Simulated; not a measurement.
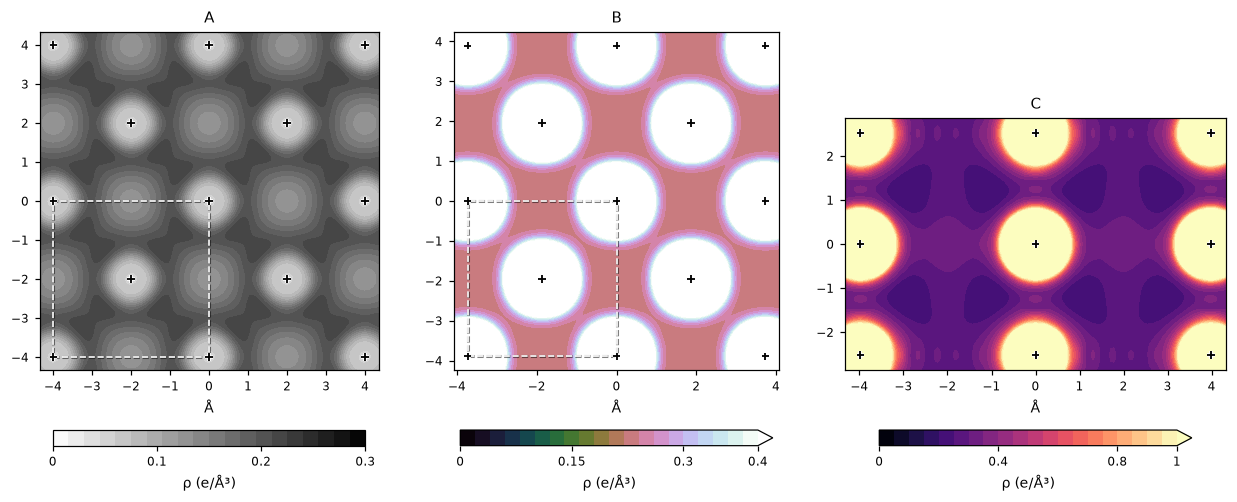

The valence electron density of 3 systems, each on a plane through atoms (crosses mark nuclei in the plane).

Method: DFT r2SCAN, scalar-relativistic, plane waves, PAW.

System 1: Ti, the (11̄0) plane of the conventional cell. Space group I4/mmm; changed on purpose from its base cell (strain -0.040 along x and y, -0.080 along z, atoms carried along); computed pressure about 31 GPa in this cell; computed without spin polarisation.

```yaml
crystal:
  lattice:
    - [1.94880, -1.94880, 0.00000]
    - [1.94880, 1.94880, 0.00000]
    - [0.00000, 0.00000, 3.73520]
  atoms:
    - { symbol: Ti, position: [0.00000, 0.00000, 0.00000] }
    - { symbol: Ti, position: [0.50000, 0.50000, 0.50000] }
```

System 2: Ni2Ge, the (100) plane of the conventional cell. Space group P6₃/mmc; a cell that goes back to a database of computed crystals (as listed there, or changed since), not necessarily the ambient phase; computed without spin polarisation.

System 3: Al, the (010) plane of the conventional cell. Space group Fm-3m; computed without spin polarisation.

### Match each panel to its system.

Panel A is system 3, Al: the plane holds Al. Al–Al (2.82 Å): ρ is about 0.21 e/Å³ halfway. Panel B is system 1, Ti: the plane holds Ti. Ti–Ti (2.70 Å): the density is about 0.24 e/Å³ at the midpoint. Panel C is system 2, Ni2Ge: the plane holds Ni and Ge. Ni–Ge (2.52 Å): the density is about 0.37 e/Å³ at the midpoint, with its minimum of 0.32 e/Å³ about 1.4 Å from Ni.

Wall time of the runs: r2SCAN single point, 32 s; r2SCAN cell relaxation (2 runs), 14 s to 3.4 min each. They ran on one thread of various Arm Neoverse and Intel Xeon processors. Launch command: `dft run input.yaml --threads 1 --pin off --max-ram 2560MiB --backend cpu --events-out ev --progress --plain --runs-dir out`. Each time covers all that its run computed. The hosts were shared, and the program was a development build.
